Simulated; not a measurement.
System: GeSe$_{2}$, space group I-42d, 6 atoms in the primitive cell.

```cif
data_structure
_symmetry_space_group_name_H-M 'I-42d'
_symmetry_Int_Tables_number 122
_cell_length_a 5.9366
_cell_length_b 5.9366
_cell_length_c 9.5713
_cell_angle_alpha 90.000
_cell_angle_beta 90.000
_cell_angle_gamma 90.000
_cell_volume 337.33
loop_
_atom_site_label
_atom_site_type_symbol
_atom_site_symmetry_multiplicity
_atom_site_Wyckoff_symbol
_atom_site_fract_x
_atom_site_fract_y
_atom_site_fract_z
_atom_site_occupancy
Se1 Se 8 d 0.75000 0.73796 0.37500 1
Ge1 Ge 4 a 0.00000 0.00000 0.00000 1
```

Level of theory: LDA, built-in PAW, no spin polarisation, no spin-orbit coupling, 6×6×6 k mesh, 420 eV cutoff.

Predict the main features of the band structure and density of states. The path is Γ–X–Y–Σ–Γ–Z–Σ1–N–P–Y1–Z|X–P.

The material is gapped. The gap along this path is 1.50 eV and indirect, from the valence-band top at Γ to the conduction-band bottom between Γ and Z; the smallest direct gap is 1.60 eV, at Γ. At Z the lowest conduction band lies only 0.01 eV higher. The top valence level at Γ is a single band, not degenerate (spin aside). The top valence band spans 0.7 eV and the lowest conduction band 0.8 eV. The direct gaps are 2.33 eV at Y1, 1.91 eV at Σ1 and 1.60 eV at Γ.

Spin-orbit coupling is left out, which matters for Se and Ge. The PAW data sets were made with another functional. LDA, GGA and most meta-GGA functionals understate gaps. The cell comes from a database of computed structures, and whether it is the stable form of this composition wasn't checked. In reduced coordinates of the cell that was run, X is (0, 0, 0.5), Y is (−0.192, 0.192, 0.5), Σ is (−0.346, 0.346, 0.346), Z is (0.5, 0.5, −0.5), Σ1 is (0.346, 0.654, −0.346), N is (0, 0.5, 0), P is (0.25, 0.25, 0.25) and Y1 is (0.5, 0.5, −0.192).

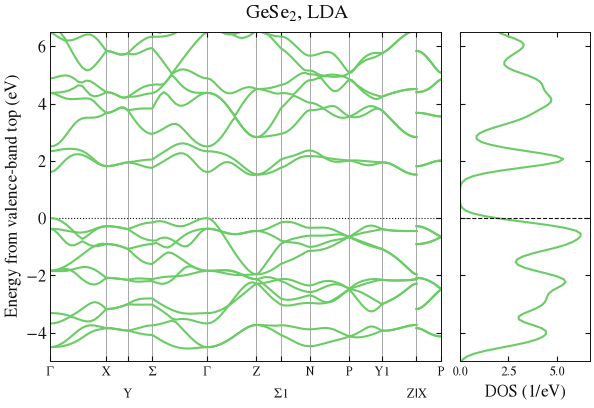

Band structure and density of states. Energies are counted from the top of the valence band. The DOS curve is built from the levels of the k mesh with Gaussians 0.55 eV wide, which also blur the band edges; ripples of that width can come from the mesh.

A run of the LDA band structure behind this (6 atoms in its input) took 98 s of wall time on one thread of Intel Xeon at 2.3 GHz, with a peak memory of 1 GiB. Launch command: `dft run input.yaml --threads 1 --pin off --max-ram 3584MiB --backend cpu --events-out ev --progress --plain --runs-dir out`. The host was shared, and the program was a development build.
